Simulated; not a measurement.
A series of calculations on NbB₂

### Vibrations

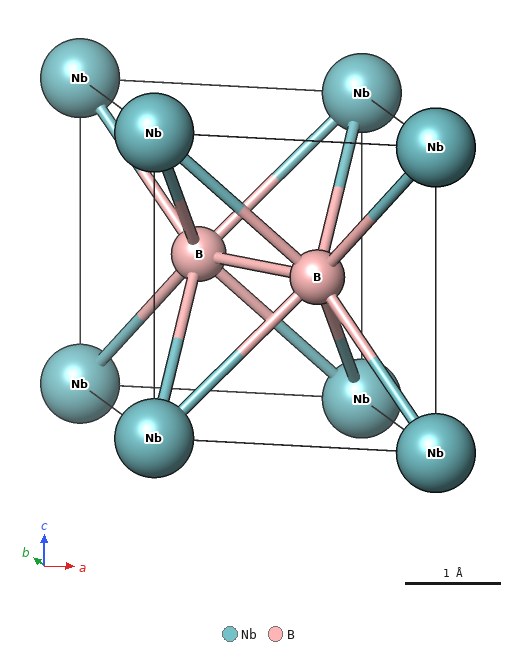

Normal modes of crystalline NbB$_{2}$, space group P6/mmm (No. 191), at the zone centre. Style: ball-and-stick. Shown: the cell of the calculation, slightly off an axis.

All numbers below come from DFT LDA, scalar-relativistic, plane waves, PAW. Settings: plane-wave cutoff 420 eV; k-point mesh 18 × 18 × 14; occupations fermi dirac; smearing width 0.15 eV; no spin polarisation.

The frequencies depend somewhat on the k-mesh and the smearing.

> Give the spectrum at this point.

The calculation's cell holds 3 atoms, so there are 6 optical modes, in 4 levels. The optical modes span E₁u + A₂u + B₁g + E₂g. No level is unstable.

```tsv
level	symmetry	frequency (cm⁻¹)	activity
1	E₁u	433	infrared-active
2	A₂u	493	infrared-active
3	B₁g	564	silent
4	E₂g	815	Raman-active
```

In this calculation the crystal has no gap, so free carriers would screen its infrared response.

The modes drawn as arrows (one member of each degenerate set):

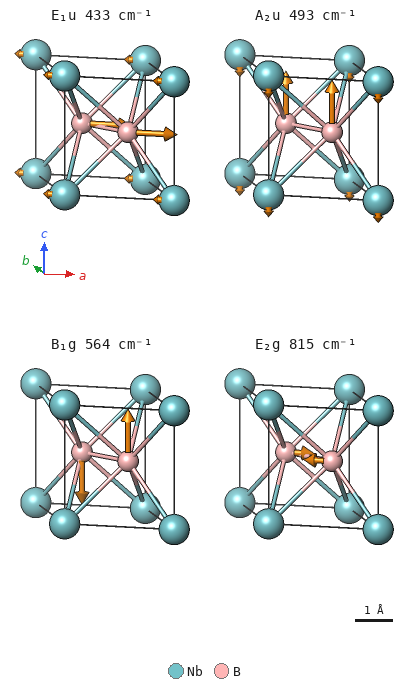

### Vibrations

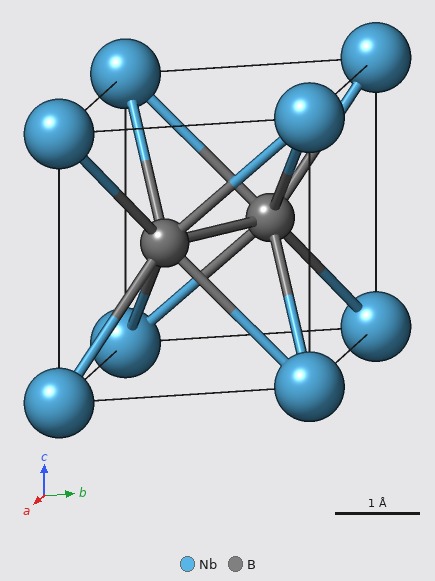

Phonons of a crystal of NbB₂ at 1.02 times its rest volume, space group P6/mmm (No. 191), at the zone centre. Style: ball-and-stick. Shown: the cell of the calculation, slightly off an axis.

Level of theory: DFT LDA, scalar-relativistic, plane waves, PAW. (plane-wave cutoff 420 eV; k-point mesh 18 × 18 × 14; occupations fermi dirac; smearing width 0.15 eV; no spin polarisation)

The frequencies depend somewhat on the k-mesh and the smearing.

Q: Which optical modes does it have, at what frequencies, and is it stable there?

A: The calculation's cell holds 3 atoms, so there are 6 optical modes, in 4 levels. The optical modes span E₁u + A₂u + B₁g + E₂g. No level is unstable.

```
level  symmetry  frequency (cm⁻¹)         activity
    1       E₁u               418  infrared-active
    2       A₂u               473  infrared-active
    3       B₁g               551           silent
    4       E₂g               791     Raman-active
```

In this calculation the crystal has no gap, so free carriers would screen its infrared response.

The displacement patterns (one member of each degenerate set):

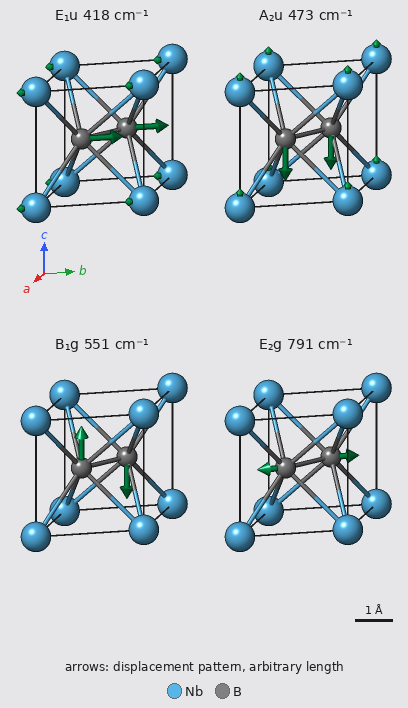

### Softest mode

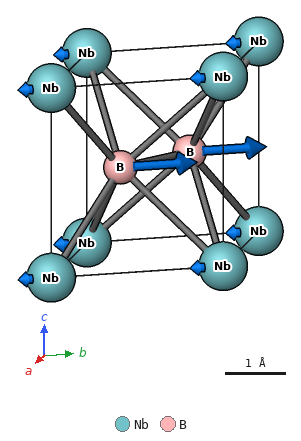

The lowest optical mode of crystalline NbB2 relaxed at 3 GPa, space group P6/mmm (No. 191), at the zone centre. The blue arrows give the relative displacements of the atoms. A ball-and-stick model of the cell of the calculation, seen slightly off an axis.

These are results of DFT LDA, scalar-relativistic, plane waves, PAW, not measurements. Settings: plane-wave cutoff 420 eV; k-point mesh 18 × 18 × 14; occupations fermi dirac; smearing width 0.15 eV; target pressure 3 GPa; no spin polarisation.

The frequencies depend somewhat on the k-mesh and the smearing.

### Is the structure stable against all modes at this point?

Yes: this softest mode has a real frequency, and so have all others here. That speaks for this wave vector alone: the rest of the zone isn't judged here. This is the E₁u mode (doubly degenerate; one member of the set is drawn) at 441 cm⁻¹, the lowest optical level, infrared-active by symmetry. The B sublattice moves against the Nb sublattice, along b; the kinetic energy is shared as B 81 %, Nb 19 %. In this calculation the crystal has no gap, so free carriers would screen its infrared response.

### Softest mode

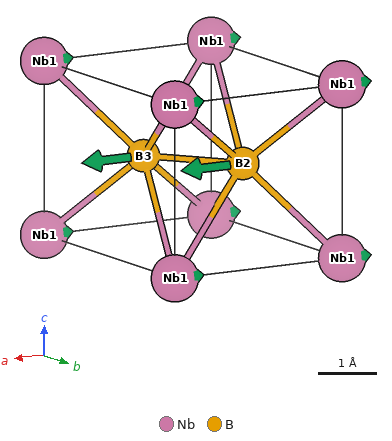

The lowest optical mode of a crystal of NbB₂ at 0.98 times its rest volume, space group P6/mmm (No. 191), at the zone centre. Displacements are drawn as green arrows; their common scale and sign are arbitrary. A ball-and-stick model of the cell of the calculation, seen from a free direction.

The calculation used an electronic-structure code, DFT LDA, scalar-relativistic, plane waves, PAW. Settings: plane-wave cutoff 420 eV; k-point mesh 18 × 18 × 14; occupations fermi dirac; smearing width 0.15 eV; no spin polarisation.

The frequencies depend somewhat on the k-mesh and the smearing.

Is the structure stable against all modes at this point?

Yes: this softest mode has a real frequency, and so have all others here. That speaks for this wave vector alone: the rest of the zone isn't judged here. This is the E₁u mode (doubly degenerate; one member of the set is drawn) at 449 cm⁻¹, the lowest optical level, infrared-active by symmetry. The B sublattice moves against the Nb sublattice, along a; the kinetic energy is shared as B 81 %, Nb 19 %. In this calculation the crystal has no gap, so free carriers would screen its infrared response.

Timing: 4 timed runs behind this (LDA phonon) took 84 to 89 s of wall time each, on one thread of Arm Neoverse V2. Launch command: `dft run input.yaml --threads 1 --pin off --max-ram 3072MiB --backend cpu --events-out ev --progress --plain --runs-dir out`. The hosts were shared, and the program was a development build.
